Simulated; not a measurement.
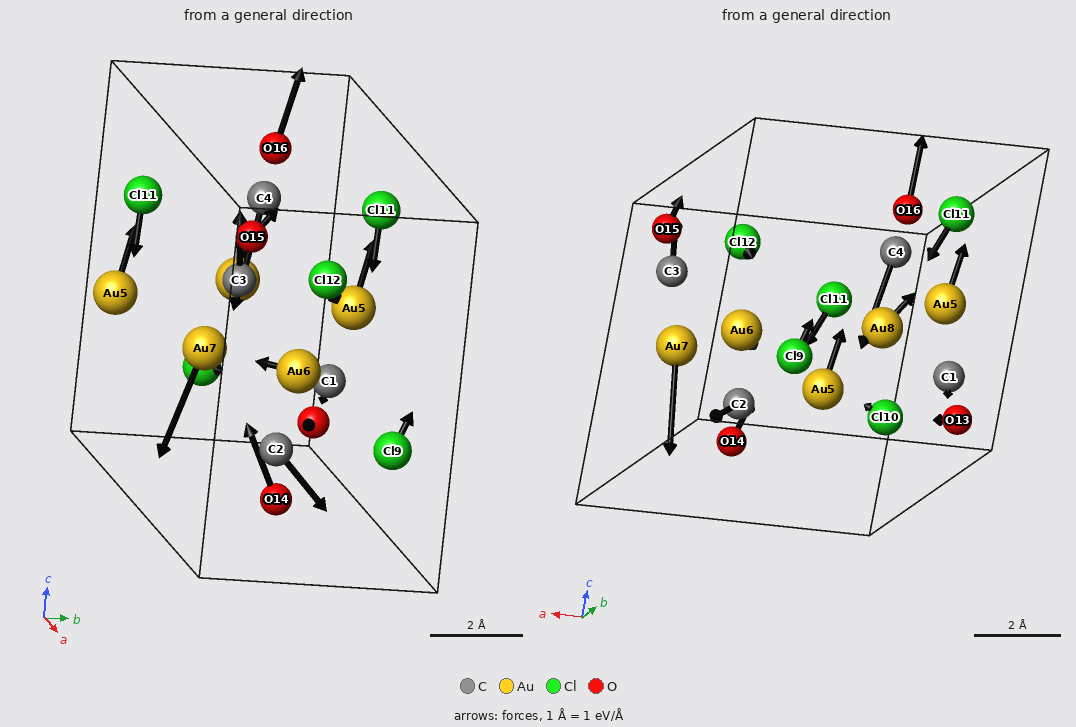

Spheres-only drawing of the structure, looking from two general directions. The frame is the simulation cell; atoms at its boundary are shown with their periodic copies. The arrows are the computed forces on the atoms.

System: AuCClO. Computed with an electronic-structure code, DFT PBEsol, scalar-relativistic, plane waves, PAW. Settings: E_cut = 420 eV, the zone sampled with 4×4×4 points, Fermi-Dirac smearing of 0.039 eV, no spin polarisation.

Would an optimiser stop at this geometry?

Answer. No. The atoms still feel forces of up to about 2.3 eV/Å, far above a usual threshold of 0.01 to 0.03 eV/Å.

Starting structure: a structure listed in the Materials Project. Later steps of the study changed the cell or its atoms. It went into a calculation with the program.

Run time: the PBEsol single point behind this (16 atoms in its input) took 33 s on 4 threads (processor not recorded). The program was a development build.
